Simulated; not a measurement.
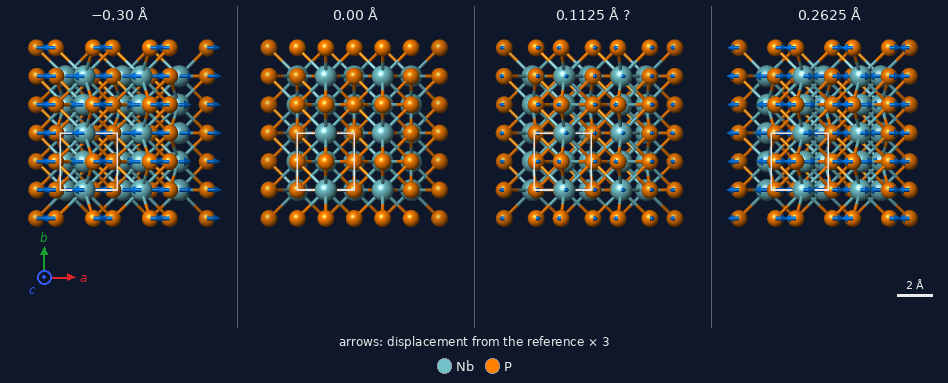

Solid NbP (I4_1md): a normal mode of wave vector (1/2, 1/2, 1/2) of the primitive cell, folded into a doubled cell, (one arbitrary combination within a set of 2 degenerate modes) is frozen in with the cell fixed, the amplitude being the largest displacement of an atom. Style: ball-and-stick. Shown: the cell of the calculation, repeated 2 × 2 × 1 with one cell outlined, along the c axis. Blue arrows: displacements from the reference.

The calculation used DFT PBEsol, scalar-relativistic, plane waves, PAW. (plane-wave cutoff 420 eV; k-point mesh 14 × 14 × 4; occupations gaussian; smearing width 0.15 eV; no spin polarisation). Energies (free energies at the smearing named) are counted from the relaxed crystal.

| largest displacement (Å) | ΔE (meV/cell) |
| --- | --- |
| −0.3000 | 643 |
| −0.1500 | 163 |
| 0.0000 | 0 |
| 0.0375 | 10 |
| 0.0750 | 41 |
| 0.1125 | ? |
| 0.1875 | 254 |
| 0.2250 | 365 |
| 0.2625 | 495 |

One row is withheld. What is its energy?

Answer. A straight line between the two neighbours gives 112 meV/cell. A cubic through the four nearest rows (0.0375, 0.0750, 0.1875, 0.2250) gives, with Lagrange weights, (−0.3000)(10) + (1.0000)(41) + (0.5000)(254) + (−0.2000)(365) = 92 meV/cell. The calculation gives 92 meV/cell, so the cubic is right to the digits shown and the straight line 20 meV/cell too high, as the curve bends upwards here.

The whole profile:

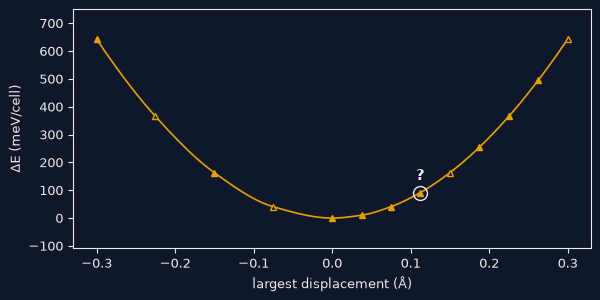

Wall-clock times, where recorded: PBEsol single point (9 runs, 8 atoms), 12 to 26 s each; PBEsol phonon run, 2.7 min. They ran on 2 threads of Intel Xeon 6975P-C (Granite Rapids). Launch command: `dft run input.yaml --threads 2 --pin off --max-ram 5120MiB --backend cpu --events-out ev --progress --plain --runs-dir out`. The times give a sense of scale, and aren't a controlled comparison. The hosts were shared, so the times are rough. The program was a development build.
